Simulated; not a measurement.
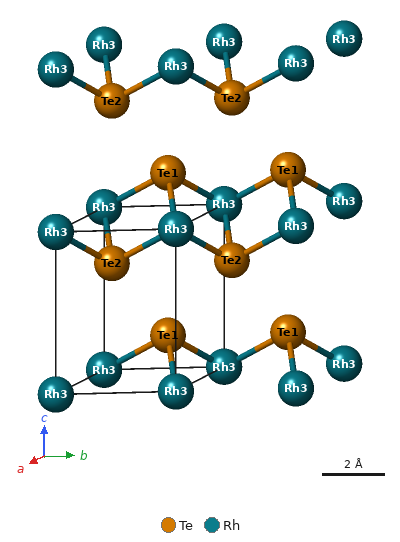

Fig. 1: The structure as given in the input (ball-and-stick view of the cell of the calculation, repeated 1 × 2 × 2, seen slightly off an axis; atoms are numbered from 1 in the order of the input).

# Single-point calculation of RhTe₂

- system: RhTe₂ (3 atoms in the cell)
- method: DFT PBE+D3(BJ), scalar-relativistic, plane waves, PAW, no spin polarisation

The structure derives from an entry of the Crystallography Open Database. Figures and captions count atoms from 1; the log counts them from 0 in places.

### What the program printed
```
Engine: dft, aarch64-unknown-linux-gnu
Pseudopotentials: kind: paw
Pseudopotential: Te, paw, valence charge 16, recommended cutoff 420 eV (normal), Te.paw
Pseudopotential: Rh, paw, valence charge 17, recommended cutoff 420 eV (normal), Rh.paw
Functional definition: PBE
  parameter kappa = 0.804
  parameter beta = 0.06672455060314922
  exchange = pbe_x(kappa = kappa, mu = beta*pi^2/3)
  correlation = pbe_c(beta = beta)
Crystal: 3 atoms, lattice volume = 71.995 Å³
Basis set: ecut = 420 eV, 1399 PW (Γ), exchange–correlation on 54×54×80 points (8 copies of the dense FFT grid, shifted against one another)
Bands: 30, of which v1, the nominal top of the filled ones, is band 25 counted from 1 (24 counted from 0)
Symmetry: 12 space group operations
Space group: P-3m1 (ITA 164), of the structure as read, at distance tolerance 4.2e-5 Å
k-points: 238 of 2250
Non-local potential: Te, projectors of the file, l = 0: 2, l = 1: 2, l = 2: 2, l = 3: 2
Non-local potential: Rh, projectors of the file, l = 0: 3, l = 1: 2, l = 2: 2, l = 3: 1
PAW form: soft (Blöchl's): semilocal exchange-correlation on the pseudo side does not see the compensation charge
PAW one-centre angular grid: Te, 590 points (default); XC on 64 Gauss nodes
PAW one-centre angular grid: Rh, 590 points (default); XC on 64 Gauss nodes
Initial density: superposition of atomic densities (neutral atoms: chi_scale 0, normalization atom), corrected by the library's trained network
Initial wavefunctions: pseudopotential atomic-orbital guess
Functional: x = pbe(κ = 0.804, μ = 0.2195149727645171), c = pbe(β = 0.06672455060314922)
SCF iter   1: F=—  HF=-20365.501925 eV  |F-HF|=—  |Δ(HF+E_count)|=         —  Δρ=4.58e-3  dr2=2.31e-2  ethr=1.77e-3  ⟨swp⟩=6.0  Hψ=30198  notcnv=0
preconditioner: auto → LDOS  [metal: Δε(μ)=0.014 eV  Ē_g=8.793 eV  σ=0.150 eV  W_gap=0.05  n_scr=22 (ndim 8)  ℏωp=20.1 eV  f_vac=0.014  D(μ)=1.55/eV (n_scr^D=8)  β→1.0]
SCF iter   2: F=—  HF=-20365.502507 eV  |F-HF|=—  |Δ(HF+E_count)|=   5.83e-4  Δρ=4.38e-3  dr2=1.59e-2  ethr=4.71e-5  ⟨swp⟩=2.0  Hψ=13474  notcnv=0
SCF iter   3: F=—  HF=-20365.500176 eV  |F-HF|=—  |Δ(HF+E_count)|=   2.33e-3  Δρ=5.00e-4  dr2=2.16e-4  ethr=3.24e-5  ⟨swp⟩=2.0  Hψ=8291  notcnv=0  defer=5
SCF iter   4: F=—  HF=-20365.500199 eV  |F-HF|=—  |Δ(HF+E_count)|=   2.28e-5  Δρ=1.27e-4  dr2=1.46e-5  ethr=4.41e-7  ⟨swp⟩=2.0  Hψ=9225  notcnv=0  defer=5
SCF iter   5: F=—  HF=-20365.500200 eV  |F-HF|=—  |Δ(HF+E_count)|=   8.75e-7  Δρ=4.17e-5  dr2=1.34e-6  ethr=2.98e-8  ⟨swp⟩=2.0  Hψ=11764  notcnv=0  defer=5
SCF iter   6: F=-20365.500199 eV  HF=-20365.500199 eV  |F-HF|=8.03e-9  |Δ(HF+E_count)|=   9.89e-8  Δρ=6.79e-6  dr2=2.55e-8  ethr=2.04e-10  ⟨swp⟩=12.1  Hψ=58887  notcnv=0
SCF 1 converged in 6 iterations: F = -20365.500199 eV  dr2 = 2.55e-8
  greatest PAW one-centre occupation: 1.000 electrons in one spin orbital (limit 2), on the Rh atom at site 2 (counted from 0), in its partial waves of l = 0
SCF converged after 6 iterations
Free energy (F): -20365.500199 eV
Harris-Foulkes:  -20365.500199 eV  (|F-HF|=8.03e-9)
Internal energy: -20365.482234 eV  (E = F + TS)
E sigma→0 (E₀):  -20365.491217 eV
Entropy (-TS):   -0.017965 eV (-5.988 meV/atom)
Fermi energy:    12.776897 eV
--- Per-component energies (eV) ---
  E_band       = -640.183048
  E_kinetic    = 939.075114
  E_local      = -4698.322480  (includes V_loc(G=0)·N_el)
  E_nonlocal   = -264.317670
  E_hartree    = 2453.072859
  E_xc         = -471.813462
  E_vxc        = -488.748588  (∫ρ·V_xc dr)
  E_paw        = -12913.549725  (= ΣΔE_a)
  E_vpaw       = -1034.024920  (= ΣTr[D̂ρ^β])
  E_aug_tail   = 0.000524  (compensation charges beyond the density's cutoff)
  E_ewald      = -5408.057249
  E_disp       = -1.570147  (pairwise vdW)
  E_smearing   = -0.017965  (= −TS)
  E_closure    = -0.000000  (closes the sum)
  Σ components = -20365.500199   (vs F -20365.500199, Δ=0.00e0)
--- Forces (eV/Å), atoms counted from 1 ---
  atom   1  Te     0.00000000    -0.00000000     0.38106249
  atom   2  Te    -0.00000000     0.00000000    -0.38106249
  atom   3  Rh    -0.00000000    -0.00000000     0.00000000
  max |Σ_I F_I| component: 1.16e-18 eV/Å
--- Stress (GPa, compression-positive) ---
        0.397291      -0.000000      -0.000000
       -0.000000       0.397291      -0.000000
       -0.000000      -0.000000      -0.418243
  P = ⅓ Tr σ = 0.1254 GPa (1.254 kbar)
--- Band table (eV; the first three rows and the last of 238) ---
  k-point 0: bands = ["-65.4011", "-33.3582", "-33.3582", "-33.3093", "-24.2457", "-24.2457", "-24.2343", "-24.2338", "-24.2234", "-24.2234", "-24.2202", "-24.2202", "-24.2161", "-24.2161", "-0.4643", "2.5311", "6.9234", "8.4634", "8.4634", "10.6101", "10.6101", "11.6530", "13.2950", "13.2950", "14.8270", "15.0265", "15.0265", "16.7197", "19.2875", "19.9337"]
  k-point 1: bands = ["-65.4011", "-33.3583", "-33.3583", "-33.3093", "-24.2452", "-24.2452", "-24.2343", "-24.2337", "-24.2241", "-24.2241", "-24.2204", "-24.2204", "-24.2157", "-24.2157", "-0.4222", "2.3954", "7.1126", "8.4712", "8.4712", "10.6074", "10.6074", "11.6402", "13.2242", "13.2242", "14.6128", "15.1236", "15.1236", "16.7783", "19.4542", "19.8917"]
  k-point 2: bands = ["-65.4011", "-33.3583", "-33.3583", "-33.3093", "-24.2437", "-24.2437", "-24.2344", "-24.2336", "-24.2260", "-24.2260", "-24.2209", "-24.2209", "-24.2148", "-24.2148", "-0.2980", "2.0541", "7.6079", "8.4919", "8.4919", "10.6006", "10.6006", "11.5914", "13.0609", "13.0609", "14.0845", "15.3626", "15.3626", "16.9707", "19.7735", "19.7735"]
  k-point 237: bands = ["-65.4007", "-33.3633", "-33.3633", "-33.3091", "-24.2405", "-24.2405", "-24.2369", "-24.2343", "-24.2257", "-24.2257", "-24.2173", "-24.2158", "-24.2158", "-24.2133", "1.7902", "1.7902", "7.6350", "7.6350", "8.4605", "9.4811", "10.0648", "10.0648", "10.8830", "11.5700", "11.5700", "15.7987", "15.7987", "20.0153", "20.0153", "20.5596"]
```

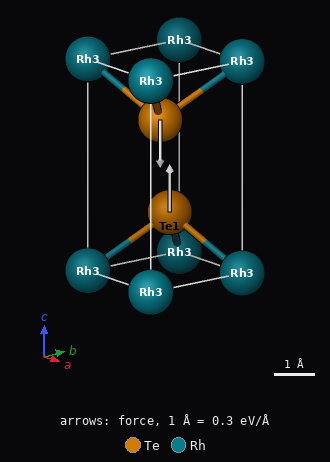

Fig. 2: Forces on the atoms as white arrows (ball-and-stick view of the cell of the calculation, seen slightly off an axis; atoms are numbered from 1 in the order of the input). The largest act on Te1, Te2 (0.38 eV/Å). The geometry is not a stationary point of this energy.

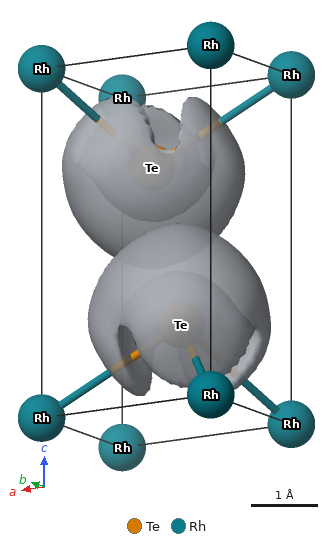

Fig. 3: Isosurface of the ELF at 0.5 (grey), seen at an oblique angle. Core shells and regions of very low density are left out. Sticks mark near contacts. The outline is the cell set on symmetry axes. Profiles from the grid: Te–Rh (2.64 Å): the ELF is about 0.50 at the midpoint. The fields are those of the smooth PAW valence density.

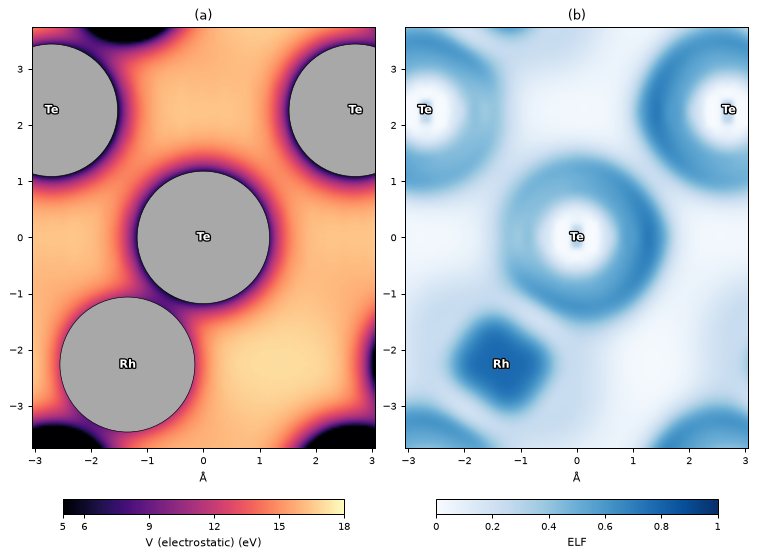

Fig. 4: (a) electrostatic potential energy of an electron; (b) electron localisation function on the (110) plane of the conventional cell. Grey discs, where drawn, cover atomic cores. The plane passes through Te and Rh nuclei. Te–Rh (2.64 Å): the ELF is about 0.50 at the midpoint. The strong features right at Rh lie inside the PAW spheres (semicore, d or f shells) and say nothing about bonding. Outside the cores the potential energy rises away from the atoms and is highest about 2.6 Å from the nearest atoms; outside the discs it spans about 11 eV, and its zero is arbitrary.

This output came from the following input.

### The input
```yaml
crystal:
  lattice:
    - [3.9200001806, 0.0, 0.0]
    - [-1.9600000903, 3.3948197393, 0.0]
    - [0.0, 0.0, 5.41]
  atoms:
    - { symbol: Te, position: [0.3333333333, 0.6666666667, 0.25] }
    - { symbol: Te, position: [0.6666666667, 0.3333333333, 0.75] }
    - { symbol: Rh, position: [0.0, 0.0, 0.0] }
basis:
  ecutwfc: 420
kpoints:
  mp_grid: { grid: [15, 15, 10] }
hamiltonian:
  xc: pbe
  dispersion: d3bj
scf:
  occupations: { method: gaussian, width: 0.15 }
output:
  forces: true
  stress: true
  eigenvalues: true
  write_density: true
  write_potential: true
  elf: true
  volumetric_format: npy
```

Launch command:
```bash
dft run input.yaml --threads 1 --pin off --max-ram 1228MiB --backend cpu --events-out ev --progress --plain --runs-dir out
```

### Key numbers

| quantity | value |
| --- | --- |
| outcome | converged |
| space group (tolerance 0.01 Å) | P-3m1 (164) |
| electrons treated | 49 |
| free energy | −20365.5002 eV |
| Fermi energy | 12.777 eV |
| gap on the k-point mesh | none (metallic) |
| pressure | 0.13 GPa |
| largest force (length of the vector) | 0.381 eV/Å |
| hardware | 1 thread of an Arm (aarch64) CPU, shared host |
| wall time | 37 s |
| peak memory | 0.58 GiB |
